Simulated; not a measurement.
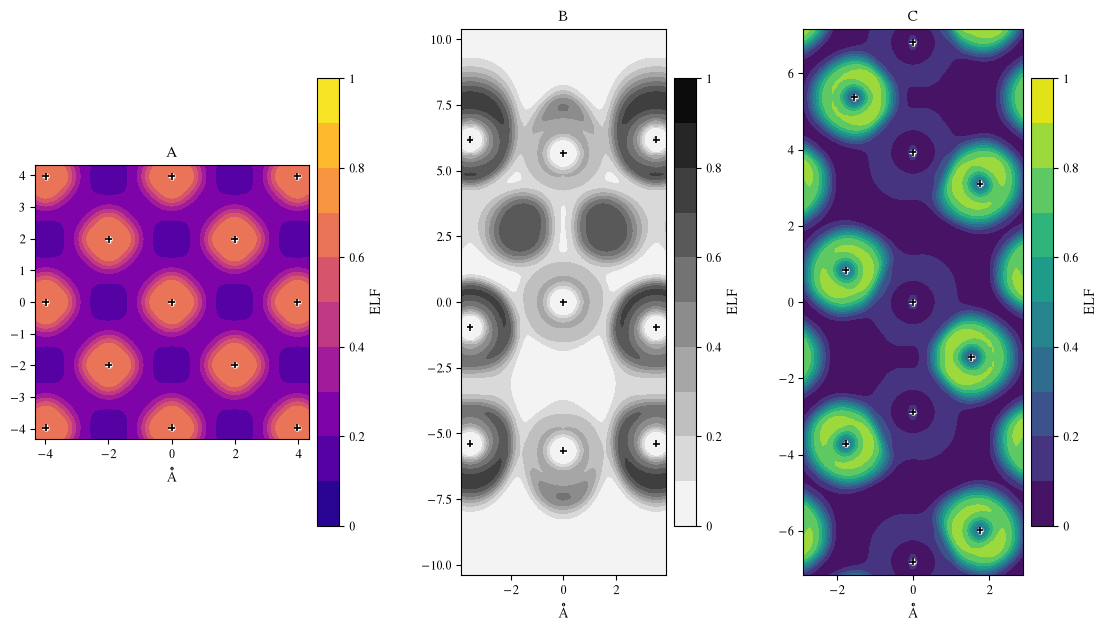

The electron localisation function of 3 systems, each on a plane through atoms (crosses mark nuclei in the plane).

Computed with an electronic-structure code, DFT PBE, scalar-relativistic, plane waves, PAW.

System 1: Ga2O3, the (010) plane of the conventional cell. Space group R-3c.

System 2: Pt, the (100) plane of the conventional cell. Space group Fm-3m.

```
Pt
1.0
     3.97011    0.00000    0.00000
     0.00000    3.97011    0.00000
     0.00000    0.00000    3.97011
Pt
4
Cartesian
  0.0000 0.0000 0.0000
  1.9851 1.9851 0.0000
  1.9851 0.0000 1.9851
  0.0000 1.9851 1.9851
```

System 3: InTe (slab), the (100) plane of the calculation cell, a cut from vacuum to vacuum. 

```xyz
20
Lattice="7.0905 0.0000 0.0000 -3.4040 6.2200 0.0000 0.0000 0.0000 28.8641" Properties=species:S:1:pos:R:3 pbc="T T T"
Te    4.4669    1.5550    8.2470
In    2.7649    4.6650    8.7750
In    0.9216    1.5550    8.7750
Te   -0.7804    4.6650    9.0330
In    3.5698    0.0415   11.2420
In    5.3639    3.0685   11.2420
Te    2.5018    2.7197   11.6016
Te    6.4320    0.3903   11.6016
Te   -0.7804    4.6650   13.4697
In    0.9216    1.5550   14.4320
In    2.7649    4.6650   14.4320
Te    4.4669    1.5550   15.3944
In   -1.6774    3.1515   17.6221
In    0.1167    6.1785   17.6221
Te   -2.7455    5.8297   17.2624
Te    1.1847    3.5003   17.2624
Te    4.4669    1.5550   19.8311
In    2.7649    4.6650   20.0891
In    0.9216    1.5550   20.0891
Te   -0.7804    4.6650   20.6170
```

> Which map belongs to which system?

Panel A is system 2, Pt: the plane holds Pt. Pt–Pt (2.81 Å): the ELF is about 0.30 at the midpoint (no localised pair shows between them). Panel B is system 3, InTe: the plane holds In and Te. Panel C is system 1, Ga2O3: the plane holds Ga and O. Ga–O (1.95 Å): the ELF peaks at about 0.85 in the valence shell of O, 0.6 Å from its nucleus, and is about 0.35 at the midpoint.

Wall time of the runs: PBE cell relaxation (2 runs), 4.9 to 34 s each on 2 to 4 threads; PBE relaxation (20 atoms), 27 min on 2 threads. They ran on various Arm Neoverse and Intel Xeon processors. Launch command of the longest: `dft run input.yaml --threads 2 --pin off --max-ram 5120MiB --backend cpu --events-out ev --progress --plain --runs-dir out`. Each time covers all that its run computed. The hosts were shared with other jobs. The program was a development build.
